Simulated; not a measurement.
```cif
data_structure
_symmetry_space_group_name_H-M 'P 1'
_symmetry_Int_Tables_number 1
_cell_length_a 3.9050
_cell_length_b 3.9050
_cell_length_c 9.4950
_cell_angle_alpha 90.000
_cell_angle_beta 90.000
_cell_angle_gamma 90.000
_cell_volume 144.79
loop_
_atom_site_label
_atom_site_type_symbol
_atom_site_fract_x
_atom_site_fract_y
_atom_site_fract_z
_atom_site_occupancy
Lu1 Lu 0.00000 0.00000 0.00000 1
Lu2 Lu 0.50000 0.50000 0.50000 1
Si1 Si 0.00000 0.00000 0.37500 1
Si2 Si 0.50000 0.50000 0.87500 1
Si3 Si 0.50000 0.50000 0.12500 1
Si4 Si 0.00000 0.00000 0.62500 1
Ni1 Ni 0.00000 0.50000 0.25000 1
Ni2 Ni 0.50000 0.00000 0.75000 1
Ni3 Ni 0.50000 0.00000 0.25000 1
Ni4 Ni 0.00000 0.50000 0.75000 1
```

Space group I4/mmm; spin-polarised.

The calculation used DFT PBE, scalar-relativistic, plane waves, PAW.

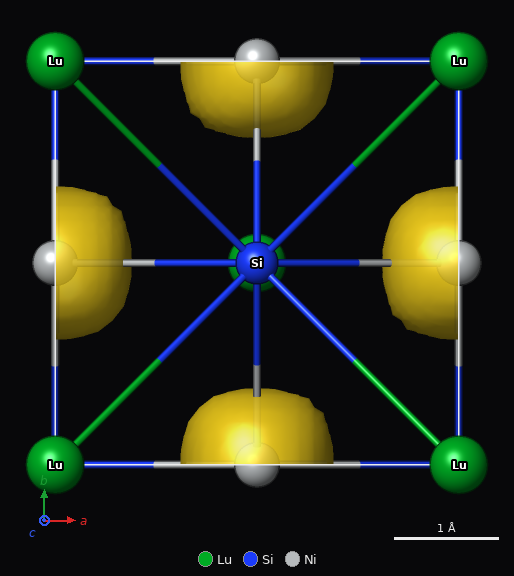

LuSi₂Ni₂. Density of the Kohn–Sham states from −4.0 to −2.0 eV about the Fermi level (the middle third of the occupied valence band), scaled to one electron a cell: yellow surface at 0.03 1/Å³, in the conventional cell seen along the c axis.

The plotted fields are those of the smooth pseudo-waves, so they aren't physical inside the PAW spheres.

Which atoms and orbitals make up these states?

Projected on a minimal set of atomic orbitals (Löwdin), they are Ni 3d (70 %) and Si 3p (20 %).
In space (atomic cells sized by Bader volumes) the density divides as Ni about 75 %, Si about 20 % and Lu little.
Little of the density lies between the atoms' surroundings.

Cost: of two timed runs behind this (inputs of 5 atoms), the shorter needed 1.9 min of wall time and the longer 2.1 min, on 2 threads of Arm Neoverse N1. Launch command: `dft run input.yaml --threads 2 --pin off --max-ram 4096MiB --backend cpu --events-out ev --progress --plain --runs-dir out`. The hosts were shared, so the times are rough. The program was a development build.
